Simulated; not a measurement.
System: EuZn₂Sb₂, space group P-3m1, 5 atoms in the cell.

Space group P-3m1 (No. 164). a = 4.511 Å, b = 4.511 Å, c = 7.523 Å, α = 90.00°, β = 90.00°, γ = 120.00°
| atom | site | symmetry | x | y | z |
| --- | --- | --- | --- | --- | --- |
| Eu | 1a | -3m. | 0.0000 | 0.0000 | 0.0000 |
| Sb | 2d | 3m. | 0.3333 | 0.6667 | 0.2674 |
| Zn | 2d | 3m. | 0.3333 | 0.6667 | 0.6385 |

Computed with an electronic-structure code: PBEsol, built-in PAW, collinear spin, ferromagnetic start, no spin-orbit coupling, 7×7×4 k mesh, 420 eV cutoff, Fermi-Dirac smearing of 0.05 eV.

What will the band structure look like? The path is Γ–M–K–Γ–A–L–H–A|L–M|K–H.

A metal: bands cross the Fermi level along this path. At A the nearest levels lie 0.09 eV below and 1.15 eV above the Fermi level. 4 bands within 1.5 eV of the Fermi level are narrower than 0.3 eV along the path; they lie between −0.4 and −0.2 eV and signal localised states.

The run ends ferromagnetic, with 6.95 μB a cell. Without U or exact exchange the open f shell lies at the Fermi level, which spoils levels, moments and volumes. Spin-orbit coupling is left out, which matters for Eu and Sb. The magnetic state is the one that this start led to; another may lie lower. The PAW data sets were made with another functional. The cell is a database's computed one. Bands are joined in order of energy, so crossings between the computed points show as kinks or gaps.

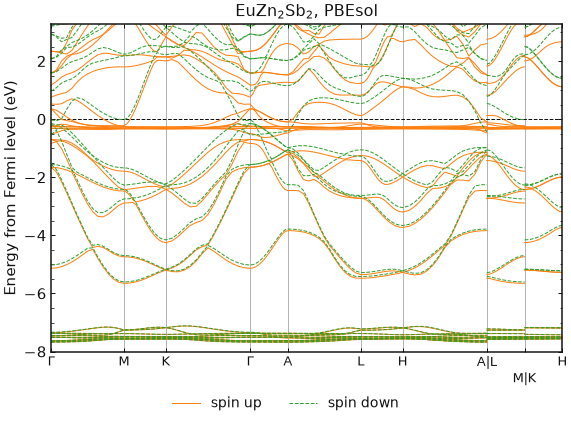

Band structure. Energies are counted from the Fermi level.

Run time: the PBEsol band structure behind this (5 atoms in its input) took 34 s on 2 threads of AMD EPYC 7R13 (Zen 3), with a peak memory of 1.1 GiB. Launch command: `dft run input.yaml --threads 2 --pin off --max-ram 5632MiB --backend cpu --events-out ev --progress --plain --runs-dir out`. The host was shared, and the program was a development build.
